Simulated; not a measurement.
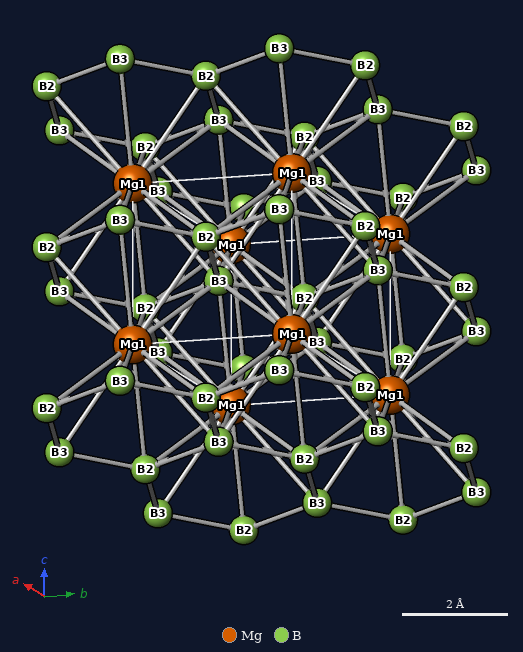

This is a symmetric starting cell of MgB₂. A ball-and-stick model of the cell of the calculation, seen from a free direction.

Computed with DFT PBEsol, scalar-relativistic, plane waves, PAW. Set-up: plane-wave cutoff 420 eV; k-point mesh 15 × 15 × 12; occupations gaussian; smearing width 0.1 eV; no spin polarisation.

Change: The cell is strained by −9.3 % along c and −0.3 % across it (volume −9.8 %), the atoms keeping their fractional coordinates. No relaxation follows. The starting cell wasn't computed here and needn't be at equilibrium, so the pressure needn't be due to the change alone.

What does the calculation give for the changed structure?

The pressure is 10.7 GPa (not all of it need come from the change, since the unchanged cell can be under pressure at this level too). The principal stresses (compression positive) are 24.3 GPa along c and 3.9 GPa across it. All forces vanish by symmetry. Near-neighbour distances before and after: B–Mg 2.505 → 2.389 Å, B–B 1.781 → 1.776 Å. The space group stays P6/mmm (No. 191).

The changed structure in the same view:

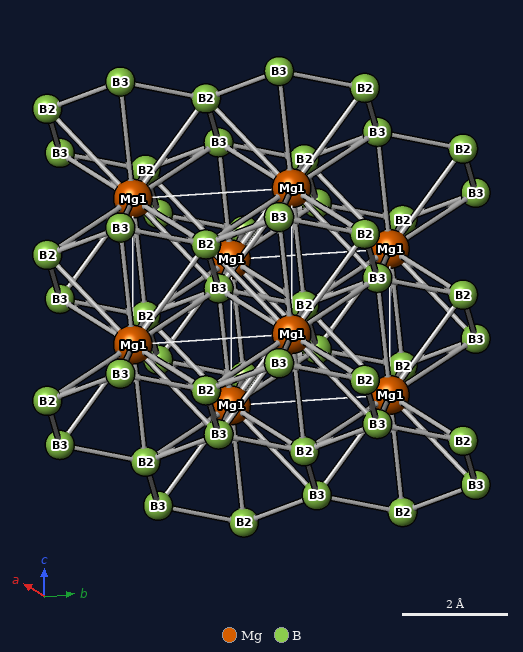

The PBEsol single point behind this (3 atoms in its input) took 8.3 s on one thread (processor not recorded). The command was `dft run input.yaml --threads 1 --pin off --max-ram 1331MiB --backend cpu --events-out ev --progress --plain --runs-dir out`. The program was a development build.
